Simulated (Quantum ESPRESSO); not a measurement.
# Projected density-of-states run, with input and output: TiNi (part 2 of 3)

TiNi (P4/mmm, 2 atoms in the cell); Kohn-Sham DFT of a periodic cell, PBEsol, DFT+U, GBRV 1.5 PBEsol, spin-polarised (Quantum ESPRESSO 7.5); cutoff 612.26 eV, 4×4×4 k-mesh, fermi-dirac of 0.05 eV, collinear spins. The structure derives from a Materials Project entry.

Geometry of the input (Å; fractional positions):
```
2.7358  0.0000  0.0000
0.0000  2.7358  0.0000
0.0000  0.0000  3.5814
Ni 0.0000  0.0000  0.0000
Ti 0.5000  0.5000  0.5000
```

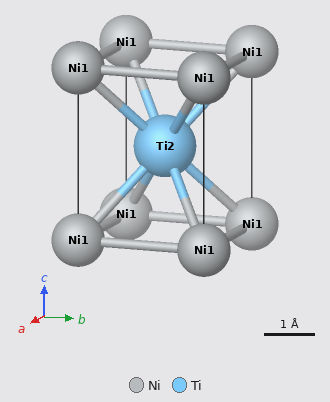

**Figure 1.** The structure (ball-and-stick view of the cell of the calculation, seen slightly off an axis; atoms are numbered from 1 in the order of the input).

## What the program printed, continued
```
     iteration # 18     ecut=    45.00 Ry     beta= 0.30
     Davidson diagonalization with overlap
     ethr =  2.70E-07,  avg # of iterations =  1.0

     negative rho (up, down):  4.976E-04 3.888E-04

     total energy              =    -462.16717480 Ry
     estimated scf accuracy    <       0.00007441 Ry

     total magnetization       =    -0.12 Bohr mag/cell
     absolute magnetization    =     0.37 Bohr mag/cell

     iteration # 19     ecut=    45.00 Ry     beta= 0.30
     Davidson diagonalization with overlap
     ethr =  2.48E-07,  avg # of iterations =  2.0

     negative rho (up, down):  5.036E-04 3.898E-04

     total energy              =    -462.16719228 Ry
     estimated scf accuracy    <       0.00003101 Ry

     total magnetization       =    -0.13 Bohr mag/cell
     absolute magnetization    =     0.36 Bohr mag/cell

     iteration # 20     ecut=    45.00 Ry     beta= 0.30
     Davidson diagonalization with overlap
     ethr =  1.03E-07,  avg # of iterations =  1.0

     negative rho (up, down):  4.984E-04 3.917E-04

     total energy              =    -462.16716177 Ry
     estimated scf accuracy    <       0.00003670 Ry

     total magnetization       =    -0.15 Bohr mag/cell
     absolute magnetization    =     0.36 Bohr mag/cell

     iteration # 21     ecut=    45.00 Ry     beta= 0.30
     Davidson diagonalization with overlap
     ethr =  1.03E-07,  avg # of iterations =  1.1

     negative rho (up, down):  4.980E-04 3.929E-04

     total energy              =    -462.16717045 Ry
     estimated scf accuracy    <       0.00003251 Ry

     total magnetization       =    -0.12 Bohr mag/cell
     absolute magnetization    =     0.35 Bohr mag/cell

     iteration # 22     ecut=    45.00 Ry     beta= 0.30
     Davidson diagonalization with overlap
     ethr =  1.03E-07,  avg # of iterations =  1.5

     negative rho (up, down):  4.932E-04 3.979E-04

     total energy              =    -462.16713123 Ry
     estimated scf accuracy    <       0.00002519 Ry

     total magnetization       =    -0.12 Bohr mag/cell
     absolute magnetization    =     0.35 Bohr mag/cell

     iteration # 23     ecut=    45.00 Ry     beta= 0.30
     Davidson diagonalization with overlap
     ethr =  8.40E-08,  avg # of iterations =  1.2

     negative rho (up, down):  4.886E-04 4.060E-04

     total energy              =    -462.16710749 Ry
     estimated scf accuracy    <       0.00002233 Ry

     total magnetization       =    -0.08 Bohr mag/cell
     absolute magnetization    =     0.34 Bohr mag/cell

     iteration # 24     ecut=    45.00 Ry     beta= 0.30
     Davidson diagonalization with overlap
     ethr =  7.44E-08,  avg # of iterations =  1.0

     negative rho (up, down):  4.878E-04 4.089E-04

     total energy              =    -462.16712213 Ry
     estimated scf accuracy    <       0.00000861 Ry

     total magnetization       =    -0.04 Bohr mag/cell
     absolute magnetization    =     0.33 Bohr mag/cell

     iteration # 25     ecut=    45.00 Ry     beta= 0.30
     Davidson diagonalization with overlap
     ethr =  2.87E-08,  avg # of iterations =  1.0

     negative rho (up, down):  4.824E-04 4.149E-04

     total energy              =    -462.16709560 Ry
     estimated scf accuracy    <       0.00000522 Ry

     total magnetization       =    -0.02 Bohr mag/cell
     absolute magnetization    =     0.33 Bohr mag/cell

     iteration # 26     ecut=    45.00 Ry     beta= 0.30
     Davidson diagonalization with overlap
     ethr =  1.74E-08,  avg # of iterations =  1.8

     negative rho (up, down):  4.838E-04 4.139E-04

     total energy              =    -462.16712009 Ry
     estimated scf accuracy    <       0.00000263 Ry

     total magnetization       =     0.02 Bohr mag/cell
     absolute magnetization    =     0.32 Bohr mag/cell

     iteration # 27     ecut=    45.00 Ry     beta= 0.30
     Davidson diagonalization with overlap
     ethr =  8.78E-09,  avg # of iterations =  1.0

     negative rho (up, down):  4.841E-04 4.132E-04

     total energy              =    -462.16712179 Ry
     estimated scf accuracy    <       0.00000248 Ry

     total magnetization       =     0.02 Bohr mag/cell
     absolute magnetization    =     0.33 Bohr mag/cell

     iteration # 28     ecut=    45.00 Ry     beta= 0.30
     Davidson diagonalization with overlap
     ethr =  8.27E-09,  avg # of iterations =  1.2

     negative rho (up, down):  4.849E-04 4.123E-04

     total energy              =    -462.16712434 Ry
     estimated scf accuracy    <       0.00000160 Ry

     total magnetization       =     0.02 Bohr mag/cell
     absolute magnetization    =     0.33 Bohr mag/cell

     iteration # 29     ecut=    45.00 Ry     beta= 0.30
     Davidson diagonalization with overlap
     ethr =  5.34E-09,  avg # of iterations =  1.2

     negative rho (up, down):  4.867E-04 4.102E-04

     total energy              =    -462.16712448 Ry
     estimated scf accuracy    <       0.00000126 Ry

     total magnetization       =     0.02 Bohr mag/cell
     absolute magnetization    =     0.34 Bohr mag/cell

     iteration # 30     ecut=    45.00 Ry     beta= 0.30
     Davidson diagonalization with overlap
     ethr =  4.21E-09,  avg # of iterations =  2.0

     negative rho (up, down):  4.874E-04 4.096E-04

     total energy              =    -462.16713042 Ry
     estimated scf accuracy    <       0.00000136 Ry

     total magnetization       =     0.02 Bohr mag/cell
     absolute magnetization    =     0.36 Bohr mag/cell

     iteration # 31     ecut=    45.00 Ry     beta= 0.30
     Davidson diagonalization with overlap
     ethr =  4.21E-09,  avg # of iterations =  1.0

     negative rho (up, down):  4.923E-04 4.049E-04

     total energy              =    -462.16711464 Ry
     estimated scf accuracy    <       0.00000113 Ry

     total magnetization       =     0.02 Bohr mag/cell
     absolute magnetization    =     0.36 Bohr mag/cell

     iteration # 32     ecut=    45.00 Ry     beta= 0.30
     Davidson diagonalization with overlap
     ethr =  3.78E-09,  avg # of iterations =  2.3

     negative rho (up, down):  4.962E-04 4.011E-04

     total energy              =    -462.16712779 Ry
     estimated scf accuracy    <       0.00000121 Ry

     total magnetization       =     0.03 Bohr mag/cell
     absolute magnetization    =     0.40 Bohr mag/cell

     iteration # 33     ecut=    45.00 Ry     beta= 0.30
     Davidson diagonalization with overlap
     ethr =  3.78E-09,  avg # of iterations =  2.1

     negative rho (up, down):  4.996E-04 3.975E-04

     total energy              =    -462.16713077 Ry
     estimated scf accuracy    <       0.00000067 Ry

     total magnetization       =     0.03 Bohr mag/cell
     absolute magnetization    =     0.43 Bohr mag/cell

     iteration # 34     ecut=    45.00 Ry     beta= 0.30
     Davidson diagonalization with overlap
     ethr =  2.23E-09,  avg # of iterations =  2.6

     negative rho (up, down):  5.006E-04 3.963E-04

     total energy              =    -462.16714853 Ry
     estimated scf accuracy    <       0.00000052 Ry

     total magnetization       =     0.03 Bohr mag/cell
     absolute magnetization    =     0.46 Bohr mag/cell

     iteration # 35     ecut=    45.00 Ry     beta= 0.30
     Davidson diagonalization with overlap
     ethr =  1.74E-09,  avg # of iterations =  2.0

     negative rho (up, down):  5.009E-04 3.960E-04

     total energy              =    -462.16715071 Ry
     estimated scf accuracy    <       0.00000049 Ry

     total magnetization       =     0.03 Bohr mag/cell
     absolute magnetization    =     0.47 Bohr mag/cell

     iteration # 36     ecut=    45.00 Ry     beta= 0.30
     Davidson diagonalization with overlap
     ethr =  1.63E-09,  avg # of iterations =  1.0

     negative rho (up, down):  4.971E-04 3.995E-04

     total energy              =    -462.16714073 Ry
     estimated scf accuracy    <       0.00000047 Ry

     total magnetization       =     0.03 Bohr mag/cell
     absolute magnetization    =     0.48 Bohr mag/cell

     iteration # 37     ecut=    45.00 Ry     beta= 0.30
     Davidson diagonalization with overlap
     ethr =  1.58E-09,  avg # of iterations =  2.0

     negative rho (up, down):  5.034E-04 3.927E-04

     total energy              =    -462.16707687 Ry
     estimated scf accuracy    <       0.00000032 Ry

     total magnetization       =     0.04 Bohr mag/cell
     absolute magnetization    =     0.45 Bohr mag/cell

     iteration # 38     ecut=    45.00 Ry     beta= 0.30
     Davidson diagonalization with overlap
     ethr =  1.07E-09,  avg # of iterations =  3.2

     negative rho (up, down):  4.993E-04 3.971E-04

     total energy              =    -462.16713437 Ry
     estimated scf accuracy    <       0.00000185 Ry

     total magnetization       =     0.05 Bohr mag/cell
     absolute magnetization    =     0.52 Bohr mag/cell

     iteration # 39     ecut=    45.00 Ry     beta= 0.30
     Davidson diagonalization with overlap
     ethr =  1.07E-09,  avg # of iterations =  2.8

     negative rho (up, down):  5.009E-04 3.956E-04

     total energy              =    -462.16714317 Ry
     estimated scf accuracy    <       0.00000044 Ry

     total magnetization       =     0.05 Bohr mag/cell
     absolute magnetization    =     0.49 Bohr mag/cell

     iteration # 40     ecut=    45.00 Ry     beta= 0.30
     Davidson diagonalization with overlap
     ethr =  1.07E-09,  avg # of iterations =  2.2

     negative rho (up, down):  4.986E-04 3.981E-04

     total energy              =    -462.16714434 Ry
     estimated scf accuracy    <       0.00000054 Ry

     total magnetization       =     0.06 Bohr mag/cell
     absolute magnetization    =     0.50 Bohr mag/cell

     iteration # 41     ecut=    45.00 Ry     beta= 0.30
     Davidson diagonalization with overlap
     ethr =  1.07E-09,  avg # of iterations =  2.2

     negative rho (up, down):  4.959E-04 4.009E-04

     total energy              =    -462.16714249 Ry
     estimated scf accuracy    <       0.00000011 Ry

     total magnetization       =     0.06 Bohr mag/cell
     absolute magnetization    =     0.49 Bohr mag/cell

     iteration # 42     ecut=    45.00 Ry     beta= 0.30
     Davidson diagonalization with overlap
     ethr =  3.74E-10,  avg # of iterations =  2.9

     negative rho (up, down):  4.964E-04 4.003E-04

     total energy              =    -462.16714815 Ry
     estimated scf accuracy    <       0.00000003 Ry

     total magnetization       =     0.06 Bohr mag/cell
     absolute magnetization    =     0.47 Bohr mag/cell

     iteration # 43     ecut=    45.00 Ry     beta= 0.30
     Davidson diagonalization with overlap
     ethr =  9.54E-11,  avg # of iterations =  2.6

     negative rho (up, down):  4.966E-04 4.001E-04

     total energy              =    -462.16714863 Ry
     estimated scf accuracy    <          5.8E-09 Ry

     total magnetization       =     0.07 Bohr mag/cell
     absolute magnetization    =     0.47 Bohr mag/cell

     iteration # 44     ecut=    45.00 Ry     beta= 0.30
     Davidson diagonalization with overlap
     ethr =  1.94E-11,  avg # of iterations =  3.0

     negative rho (up, down):  4.969E-04 3.999E-04

     total energy              =    -462.16714877 Ry
     estimated scf accuracy    <          2.4E-09 Ry

     total magnetization       =     0.07 Bohr mag/cell
     absolute magnetization    =     0.48 Bohr mag/cell

     iteration # 45     ecut=    45.00 Ry     beta= 0.30
     Davidson diagonalization with overlap
     ethr =  7.83E-12,  avg # of iterations =  2.8

     negative rho (up, down):  4.966E-04 4.001E-04

     total energy              =    -462.16714881 Ry
     estimated scf accuracy    <          2.1E-09 Ry

     total magnetization       =     0.07 Bohr mag/cell
     absolute magnetization    =     0.48 Bohr mag/cell

     iteration # 46     ecut=    45.00 Ry     beta= 0.30
     Davidson diagonalization with overlap
     ethr =  6.94E-12,  avg # of iterations =  2.1

     negative rho (up, down):  4.966E-04 4.001E-04

     Magnetic moment per site  (integrated on atomic sphere of radius R)
     atom   1 (R=0.257)  charge= 17.0707  magn=  0.2709
     atom   2 (R=0.257)  charge= 10.1022  magn= -0.1511

     End of self-consistent calculation

     =================== HUBBARD OCCUPATIONS ===================
     ------------------------ ATOM    1 ------------------------
     Tr[ns(  1)] (up, down, total) =   4.45814  4.19979  8.65792
     Atomic magnetic moment for atom   1 =   0.25835
     SPIN  1
     eigenvalues:
       0.872  0.887  0.887  0.889  0.923
     eigenvectors (columns):
      -0.000 -0.000  0.000 -1.000  0.000
      -0.000 -0.686  0.728  0.000  0.000
      -0.000 -0.728 -0.686  0.000  0.000
       1.000 -0.000  0.000 -0.000 -0.000
       0.000  0.000  0.000  0.000  1.000
     occupation matrix ns (before diag.):
       0.889 -0.000 -0.000  0.000  0.000
      -0.000  0.887 -0.000  0.000  0.000
      -0.000 -0.000  0.887  0.000  0.000
       0.000  0.000  0.000  0.872 -0.000
       0.000  0.000  0.000 -0.000  0.923
     SPIN  2
     eigenvalues:
       0.727  0.823  0.869  0.869  0.911
     eigenvectors (columns):
      -0.000 -1.000  0.000 -0.000  0.000
      -0.000 -0.000 -0.637  0.771  0.000
      -0.000 -0.000 -0.771 -0.637  0.000
       1.000 -0.000 -0.000  0.000 -0.000
       0.000  0.000  0.000  0.000  1.000
     occupation matrix ns (before diag.):
       0.823 -0.000 -0.000  0.000  0.000
      -0.000  0.869 -0.000  0.000  0.000
      -0.000 -0.000  0.869  0.000  0.000
       0.000  0.000  0.000  0.727 -0.000
       0.000  0.000  0.000 -0.000  0.911
     ------------------------ ATOM    2 ------------------------
     Tr[ns(  2)] (up, down, total) =   1.08643  1.26418  2.35061
     Atomic magnetic moment for atom   2 =  -0.17775
     SPIN  1
     eigenvalues:
       0.139  0.162  0.253  0.266  0.266
     eigenvectors (columns):
      -1.000  0.000  0.000 -0.000  0.000
      -0.000 -0.000 -0.000  0.660 -0.752
       0.000 -0.000 -0.000  0.752  0.660
       0.000  1.000 -0.000  0.000 -0.000
       0.000  0.000  1.000  0.000  0.000
     occupation matrix ns (before diag.):
       0.139 -0.000  0.000  0.000  0.000
      -0.000  0.266 -0.000  0.000  0.000
       0.000 -0.000  0.266  0.000  0.000
       0.000  0.000  0.000  0.162 -0.000
       0.000  0.000  0.000 -0.000  0.253
     SPIN  2
     eigenvalues:
       0.189  0.244  0.262  0.262  0.308
     eigenvectors (columns):
       1.000  0.000 -0.000  0.000 -0.000
       0.000 -0.000  0.782 -0.623 -0.000
      -0.000 -0.000  0.623  0.782 -0.000
      -0.000  0.000 -0.000  0.000 -1.000
      -0.000  1.000  0.000  0.000  0.000
     occupation matrix ns (before diag.):
       0.189 -0.000 -0.000  0.000  0.000
      -0.000  0.262 -0.000  0.000  0.000
      -0.000 -0.000  0.262  0.000  0.000
       0.000  0.000  0.000  0.308 -0.000
       0.000  0.000  0.000 -0.000  0.244

     Number of occupied Hubbard levels =   11.0085

 ------ SPIN UP ------------

          k = 0.0000 0.0000 0.0000 (   927 PWs)   bands (ev):

   -87.0211 -47.5679 -47.5376 -47.5376 -40.8508 -17.1909 -16.8614 -16.8614
     8.3110  11.9501  12.3649  13.9008  13.9008  14.4933  15.8148  16.6890
    18.9212  18.9212  19.3425  19.7657  27.7118  27.9868  27.9868  33.6035
    34.8978

          k = 0.0000 0.0000 0.2955 (   926 PWs)   bands (ev):

   -87.0211 -47.5692 -47.5375 -47.5375 -40.8478 -17.2220 -16.8611 -16.8611
     9.1357  12.0962  12.5723  13.9970  13.9970  14.5206  15.5188  15.6032
    18.4125  18.4125  18.5012  19.2973  29.4744  29.4744  30.4934  32.4782
    36.0023

          k = 0.0000 0.0000-0.5910 (   942 PWs)   bands (ev):

   -87.0212 -47.5705 -47.5374 -47.5374 -40.8449 -17.2529 -16.8608 -16.8608
    10.7838  11.6267  12.8287  14.0849  14.1077  14.1077  14.5483  15.1744
    17.9459  17.9459  17.9518  19.2516  31.8919  32.4096  32.4096  32.6774
    33.4965

          k = 0.0000 0.3869 0.0000 (   925 PWs)   bands (ev):

   -87.0197 -47.5659 -47.5582 -47.5360 -40.8081 -17.1827 -17.1568 -16.8337
     9.6857  12.5340  12.7979  13.5773  14.0688  14.2359  16.0129  16.3819
    16.9699  18.3395  18.7969  23.1688  23.4783  27.5413  30.3104  33.4808
    33.6184

          k = 0.0000 0.3869 0.2955 (   925 PWs)   bands (ev):

   -87.0195 -47.5670 -47.5580 -47.5359 -40.8064 -17.1853 -17.1763 -16.8327
    10.3236  12.5778  13.0258  13.5740  13.9712  14.2242  15.3918  16.2243
    17.0636  18.3253  18.8277  20.6316  24.4691  29.8586  31.3192  31.3318
    34.5768

          k = 0.0000 0.3869-0.5910 (   934 PWs)   bands (ev):

   -87.0193 -47.5680 -47.5578 -47.5359 -40.8046 -17.2082 -17.1755 -16.8317
    11.4050  12.2231  13.2503  13.9113  13.9813  14.0921  14.3235  16.1761
    17.6481  18.4815  18.5276  18.7016  26.0647  27.8489  32.8310  33.1861
    34.9538

          k = 0.0000-0.7737 0.0000 (   904 PWs)   bands (ev):

   -87.0182 -47.5787 -47.5639 -47.5343 -40.7647 -17.4938 -17.1226 -16.8058
    12.1614  12.9273  13.1736  13.2835  13.9937  14.2494  15.2676  15.8204
    16.1719  17.5417  18.6593  21.3514  27.3144  28.2491  28.6825  31.5240
    34.9128

          k = 0.0000-0.7737 0.2955 (   926 PWs)   bands (ev):

   -87.0179 -47.5784 -47.5647 -47.5343 -40.7641 -17.4872 -17.1429 -16.8041
    11.8550  12.4000  13.4379  13.8534  14.0242  14.4850  15.3853  16.1167
    16.4156  17.9158  18.8053  20.6553  24.5294  25.6451  32.3010  34.1128
    34.6063

          k = 0.0000-0.7737-0.5910 (   916 PWs)   bands (ev):

   -87.0176 -47.5780 -47.5655 -47.5343 -40.7635 -17.4806 -17.1631 -16.8024
    11.5603  12.1651  13.7218  13.8301  13.8328  15.4915  15.9861  16.3062
    16.4983  18.2625  18.9419  19.2450  23.2925  24.5286  33.4874  33.5502
    34.2668

          k = 0.3869 0.3869 0.0000 (   932 PWs)   bands (ev):

   -87.0181 -47.5641 -47.5566 -47.5559 -40.7674 -17.1557 -17.1324 -17.1215
    10.7981  12.6842  13.2188  13.3198  13.5608  14.0105  16.7309  16.9500
    17.0457  17.6708  18.4048  23.4489  25.2282  25.9771  27.7875  33.3424
    34.1431

          k = 0.3869 0.3869 0.2955 (   927 PWs)   bands (ev):

   -87.0180 -47.5649 -47.5564 -47.5558 -40.7661 -17.1525 -17.1442 -17.1319
    11.4075  13.0235  13.2437  13.3257  13.3872  13.8154  15.8225  16.9063
    17.7415  17.7858  18.0599  22.2620  24.7745  26.1955  30.9157  31.1189
    31.9399

          k = 0.3869 0.3869-0.5910 (   936 PWs)   bands (ev):

   -87.0179 -47.5657 -47.5562 -47.5557 -40.7647 -17.1685 -17.1476 -17.1314
    12.3868  12.8360  13.2774  13.4557  13.5294  14.0445  14.4402  16.8114
    17.3413  18.0095  19.5649  19.7136  26.5668  26.6902  28.7808  29.2099
    34.3467

          k = 0.3869-0.7737 0.0000 (   924 PWs)   bands (ev):

   -87.0165 -47.5765 -47.5622 -47.5543 -40.7258 -17.4451 -17.1052 -17.0860
    12.1632  12.4391  12.9051  13.0921  13.6520  15.3754  15.7986  16.9152
    17.4130  18.0852  18.3270  21.1594  27.8180  28.2015  28.9394  29.2622
    30.0684

          k = 0.3869-0.7737 0.2955 (   912 PWs)   bands (ev):

   -87.0165 -47.5762 -47.5628 -47.5542 -40.7248 -17.4417 -17.1074 -17.1041
    12.4740  12.5984  13.0541  13.2274  13.6093  15.1881  15.5283  15.7541
    17.5724  18.7003  19.7612  21.1750  24.7898  26.2454  28.1413  29.5945
    31.8541
```

Timing: the Quantum ESPRESSO run behind this (2 atoms in its input) needed 1.7 min of wall time on 2 MPI ranks of Intel Xeon at 2.5 GHz (Skylake/Cascade Lake). The host was shared with other jobs.
